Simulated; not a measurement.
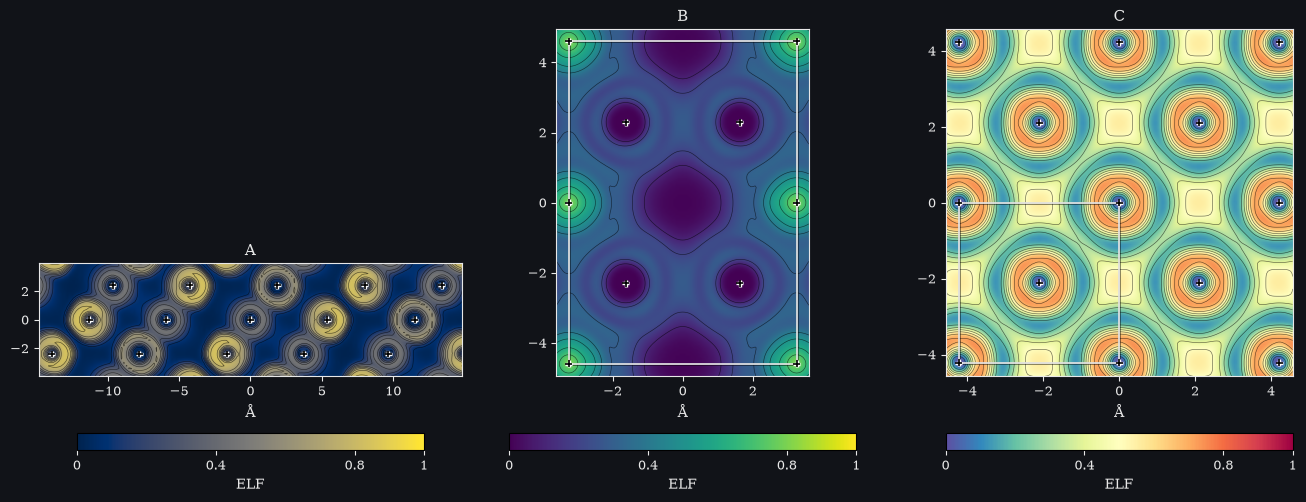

The ELF of 3 systems, each on a plane through atoms (crosses mark nuclei in the plane).

All numbers below come from Kohn-Sham DFT of a periodic cell, PBE, built-in PAW.

System 1: Ta, the (010) plane of the conventional cell. Space group Fm-3m.

System 2: Bi2TeSe2, the (110) plane of the conventional cell. Space group R-3m; not relaxed (largest force 1.9 eV/Å); computed pressure about 6 GPa in this cell.

```
Bi Te Se
1.0
     4.15493    0.00000    0.00000
    -2.07746    3.59827    0.00000
     0.00000    0.00000   28.94144
Bi Te Se
6 3 6
Direct
  0.33333 0.66667 0.26861
  0.00000 0.00000 0.60194
  0.66667 0.33333 0.93527
  0.33333 0.66667 0.06473
  0.00000 0.00000 0.39806
  0.66667 0.33333 0.73139
  0.00000 0.00000 0.00000
  0.66667 0.33333 0.33333
  0.33333 0.66667 0.66667
  0.66667 0.33333 0.12173
  0.33333 0.66667 0.45507
  0.00000 0.00000 0.78840
  0.00000 0.00000 0.21160
  0.66667 0.33333 0.54493
  0.33333 0.66667 0.87827
```

System 3: In2Au, the (011) plane of the conventional cell. Space group Fm-3m; computed pressure about 6 GPa in this cell.

### Match each panel to its system.

Panel A is system 2, Bi2TeSe2: the plane holds Bi, Te and Se. Bi–Se (2.91 Å): the ELF is about 0.45 at the midpoint and 0.35 at its lowest between the atoms. Panel B is system 3, In2Au: the plane holds Au and In. In–Au (2.82 Å): the ELF is about 0.30 at the midpoint. Panel C is system 1, Ta: the plane holds Ta. Ta–Ta (2.98 Å): the ELF is about 0.30 at the midpoint.

Time and hardware: 3 timed runs behind this (PBE single point) took 0.93 to 14 s of wall time each, on 1 to 2 threads of various Arm Neoverse and Intel Xeon processors. Launch command of the longest: `dft run input.yaml --threads 1 --pin off --max-ram 3584MiB --backend cpu --events-out ev --progress --plain --runs-dir out`. The hosts were shared, so the times are rough. The program was a development build.
